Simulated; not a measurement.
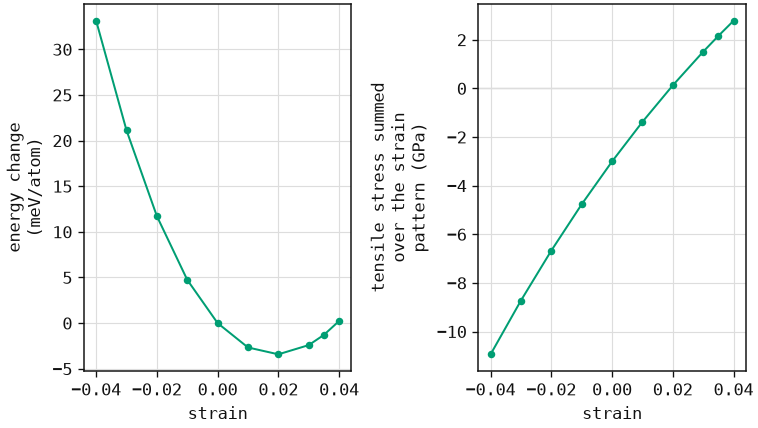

Computed with an electronic-structure code: homogeneous strain of a crystal along one Voigt pattern with engineering shear, fractional coordinates fixed, by plane-wave density functional theory with PAW datasets, free energies less that of the undisturbed cell; scalar-relativistic. Level: PBE, no spin polarisation.

```json
{"setting": "wave cutoff", "value": "420 eV"}
{"setting": "k mesh", "value": "12×12×6"}
{"setting": "occupations", "value": "Gaussian"}
{"setting": "smearing width", "value": "0.05 eV"}
{"setting": "k shift", "value": "(0, 0, 0) (mesh steps)"}
{"setting": "start", "value": "as given"}
{"setting": "strain pattern", "value": "(1, 0, 0, 0, 0, 0) (xx yy zz yz xz xy with engineering shear)"}
```

The given structure:
```yaml
crystal:
  lattice:
    - [3.81100, 0.00000, 0.00000]
    - [-1.90550, 3.30042, 0.00000]
    - [0.00000, 0.00000, 6.23400]
  atoms:
    - { symbol: Zn, position: [0.33333, 0.66667, 0.00000] }
    - { symbol: Zn, position: [0.66667, 0.33333, 0.50000] }
    - { symbol: S, position: [0.33333, 0.66667, 0.38500] }
    - { symbol: S, position: [0.66667, 0.33333, 0.88500] }
```

Caption: Energy change and tensile stress summed over the strain pattern against strain for ZnS, space group P6_3mc (No. 186).

The energy falls towards positive values, so the start isn't a stationary minimum along this path. The energy change is 33.13 meV/atom at strain −0.040 and 0.23 meV/atom at 0.040; the lowest computed point is at strain 0.020 (−3.42 meV/atom), and no other minimum shows. The tensile stress summed over the strain pattern rises from −10.9 GPa at strain −0.040 to 2.8 GPa at 0.040, and changes sign near 0.019. The slope of stress against strain at the start, which at zero pressure is the clamped-ion constant C11, is 169 GPa.

Note: reference crystal is not relaxed.

Run times: 10 of the runs behind this (PBE single point; inputs of 4 atoms) took 30 to 62 s of wall time each (median 47 s), on one thread of AMD EPYC (Zen 3) or Intel Xeon at 2.5 GHz (Skylake/Cascade Lake). Launch command: `dft run input.yaml --threads 1 --pin off --max-ram 2560MiB --backend cpu --events-out ev --progress --plain --runs-dir out`. The hosts were shared with other jobs. The program was a development build.
